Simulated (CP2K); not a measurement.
# Cu: 6 runs along one coordinate

System: Cu (P6₃/mmc, 2 atoms in the cell).
Method: Kohn-Sham DFT of a periodic cell, PBEsol, GTH-PBE with UZH-TZVP basis, no spin polarisation (CP2K 2026.2).

The 6 runs differ only in the geometry, by an even scaling of the cell at fixed fractional positions. The structure derives from a Materials Project entry.

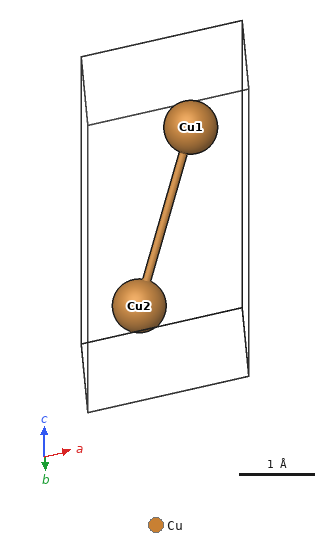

Figure 1. The structure of run 4 (ball-and-stick view of the cell of the calculation, seen at an oblique angle; atoms are numbered from 1 in the order of the input). An atom can appear more than once, as a periodic image.

## Input of run 4
```
&GLOBAL
  PROJECT cu_eos
  RUN_TYPE ENERGY_FORCE
  PRINT_LEVEL LOW
&END GLOBAL
&FORCE_EVAL
  METHOD QS
  STRESS_TENSOR ANALYTICAL
  &DFT
    BASIS_SET_FILE_NAME BASIS_MOLOPT_UZH
    POTENTIAL_FILE_NAME POTENTIAL_UZH
    WFN_RESTART_FILE_NAME previous-RESTART.kp
    &MGRID
      CUTOFF 450
      REL_CUTOFF 60
      NGRIDS 4
    &END MGRID
    &QS
      METHOD GPW
      EPS_DEFAULT 1.0E-10
    &END QS
    &KPOINTS
      SCHEME MONKHORST-PACK 12 12 7
      GAMMA_CENTERED T
      SYMMETRY T
      SYMMETRY_BACKEND SPGLIB
    &END KPOINTS
    &SCF
      SCF_GUESS RESTART
      EPS_SCF 1.0E-6
      MAX_SCF 100
      ADDED_MOS 16
      CHOLESKY OFF
      EPS_EIGVAL 1.0E-7
      &DIAGONALIZATION ON
        ALGORITHM STANDARD
      &END DIAGONALIZATION
      &MIXING ON
        METHOD BROYDEN_MIXING
        ALPHA 0.4
        BETA 1.5
        NBUFFER 8
      &END MIXING
      &SMEAR ON
        METHOD FERMI_DIRAC
        ELECTRONIC_TEMPERATURE 580.23
      &END SMEAR
    &END SCF
    &XC
      &XC_FUNCTIONAL
        &GGA_X_PBE_SOL
        &END GGA_X_PBE_SOL
        &GGA_C_PBE_SOL
        &END GGA_C_PBE_SOL
      &END XC_FUNCTIONAL
    &END XC
    &PRINT
      &KPOINTS ON
      &END KPOINTS
      &MULLIKEN ON
      &END MULLIKEN
      &MO ON
        ENERGIES T
        OCCUPATION_NUMBERS T
        &EACH
          QS_SCF 0
        &END EACH
        ADD_LAST NUMERIC
      &END MO
    &END PRINT
  &END DFT
  &SUBSYS
    &CELL
      A 2.5508792560 0.0000000000 0.0000000000
      B -1.2754396280 2.2091262377 0.0000000000
      C 0.0000000000 0.0000000000 4.1398073633
      PERIODIC XYZ
    &END CELL
    &COORD
      SCALED
      Cu  0.6666666667 0.3333333333 0.7500000000
      Cu  0.3333333333 0.6666666667 0.2500000000
    &END COORD
    &KIND Cu
      BASIS_SET TZVP-MOLOPT-PBE-GTH-q11
      POTENTIAL GTH-PBE-q11
    &END KIND
    &PRINT
      &ATOMIC_COORDINATES ON
      &END ATOMIC_COORDINATES
      &CELL ON
      &END CELL
    &END PRINT
  &END SUBSYS
  &PRINT
    &FORCES ON
    &END FORCES
    &STRESS_TENSOR ON
    &END STRESS_TENSOR
  &END PRINT
&END FORCE_EVAL
```

Command:
```bash
OMP_NUM_THREADS=1 cp2k.psmp -i cu_eos.inp -o cu_eos.out
```

Lattice vectors (Å) and fractional positions of run 4:
```
   2.550879    0.000000    0.000000
  -1.275440    2.209126    0.000000
   0.000000    0.000000    4.139807
Cu  0.666667  0.333333  0.750000
Cu  0.333333  0.666667  0.250000
```

Run 3 differs from it as follows:
```diff
-      A 2.5508792560 0.0000000000 0.0000000000
-      B -1.2754396280 2.2091262377 0.0000000000
-      C 0.0000000000 0.0000000000 4.1398073633
+      A 2.5170887971 0.0000000000 0.0000000000
+      B -1.2585443986 2.1798628419 0.0000000000
+      C 0.0000000000 0.0000000000 4.0849690207
```

## Results, with one run withheld

```csv
run,volume per atom (Å³),"free energy per atom, from the lowest run given (meV)",pressure (GPa)
1,10.749,26.15,13.23
2,10.978,10.66,8.56
3,11.207,?,?
4,11.664,0.00,−2.62
5,11.893,5.85,−5.52
6,12.122,15.61,−8.10
```

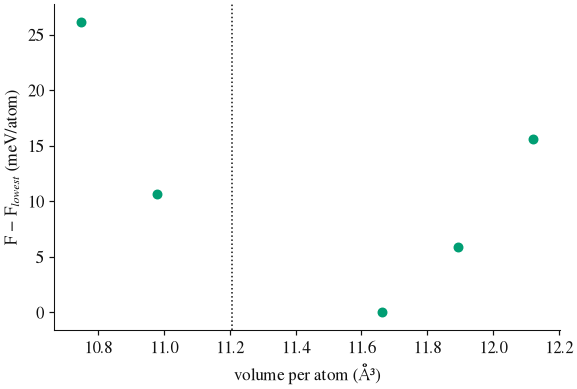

Figure 2. Free energy per atom of the runs given; the dotted line marks run 3.

Fit the runs given and predict run 3.

A cubic polynomial in V^(−2/3) (the Birch–Murnaghan form), fitted to the 5 runs given, misses them by at most 0.04 meV per atom. With x = V^(−2/3) − 0.19673 Å⁻², it reads F = −1.6941 + 83.374 x + 3.5419e+05 x² + 1.6055e+06 x³ (meV per atom). At run 3 it gives 1.68 meV per atom, and the run itself gives 2.04. The slope of the fit gives a pressure −dF/dV of 4.22 GPa there, and the run prints 4.32 GPa. The two needn't agree exactly: the fit is approximate, and the printed stress carries an error of its own. The fit has its minimum at 11.471 Å³ per atom, where V d²F/dV² gives 170 GPa. Cell shape and fractional positions are held, so this is the stiffness under even scaling; the relaxed bulk modulus wasn't computed.

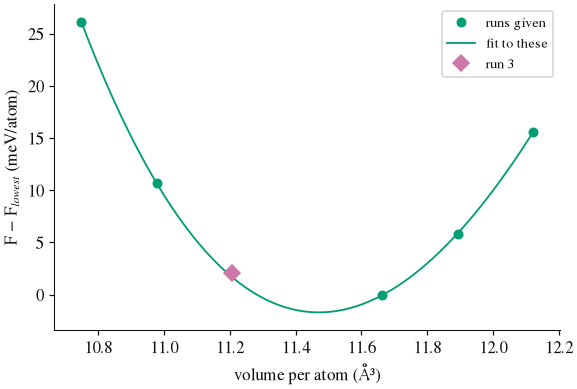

Figure 3. The fit and the withheld run.

## Some lines of the output (run 3)
```
[...]
 CELL| Volume [angstrom^3]:                                            22.413851
 CELL_REF| Volume [angstrom^3]:                                        22.413851
                        Smear method:                                FERMI_DIRAC
  Step     Update method      Time    Convergence         Total energy    Change
  Fermi energy:                                                 0.25447092831834
  Total energy:                                               -95.35546573145606
  Total energy (extrapolated to T->0):                        -95.35531138609508
 MO| E(Fermi):            0.254471 a.u.          6.924506 eV
```

Run times: 6 timed runs behind this (PBEsol single point; inputs of 2 atoms) took 3.6 to 4.3 min of wall time each (median 3.8 min), on one thread of Arm Neoverse V1. The hosts were shared with other jobs.
